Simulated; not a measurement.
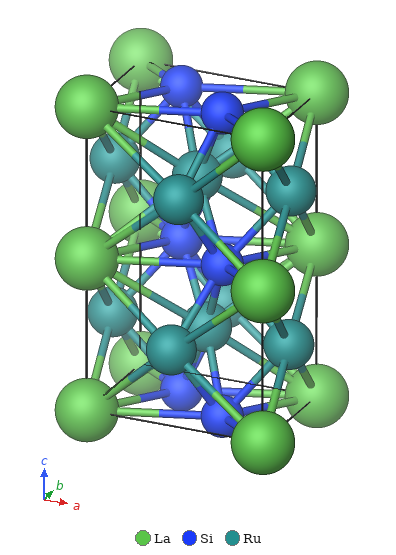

Shown here is a ball-and-stick view of the crystal, taken slightly off an axis. The conventional unit cell is drawn as a box.

LaSi2Ru3, space group P6_3/mcm (No. 193), a = 5.653 Å, b = 5.653 Å, c = 7.272 Å, α = 90.00°, β = 90.00°, γ = 120.00°. The structure comes from a structure as deposited in the Crystallography Open Database. Earlier steps of the study may have refined or changed the cell and positions. An electronic-structure calculation with the program was run on it.

This one geometry was computed with an electronic-structure code (DFT, plane waves, PAW) at four levels of theory: PBEsol, PBE with spin-orbit coupling, LDA and r2SCAN.

**Which level gives the highest pressure at this volume, and what does that say about its equilibrium volume?**

Highest: PBE with spin-orbit coupling (0.1 GPa), which points to the largest equilibrium volume. Lowest, with the smallest volume: LDA (-9.2 GPa). Levels within 0.5 GPa of each other can't be told apart.

**How does the band gap change with the level of theory?**

All levels give a metal.

**Collect the results in a table.**

| level | cutoff (eV) | k-mesh of the run's cell | gap (eV) | pressure (GPa) |
| --- | --- | --- | --- | --- |
| PBEsol | 420 | 6×6×4 | metal | -5.7 |
| PBE with spin-orbit coupling | 420 | 6×6×4 | metal | 0.1 |
| LDA | 420 | 6×6×4 | metal | -9.2 |
| r2SCAN | 500 | 6×6×4 | metal | -2.6 |

Gaps are taken on the k-mesh, the band path or extra points of each run.

Wall-clock times with 12 atoms in the input: LDA single point, 11 s; PBEsol single point, 15 s; r2SCAN single point, 20 s; PBE single point with spin-orbit coupling, 2.2 min. They ran on 4 threads of AMD EPYC 7R43 (Zen 3). The times give a sense of scale, and aren't a controlled comparison. The hosts were shared with other jobs. The program was a development build.
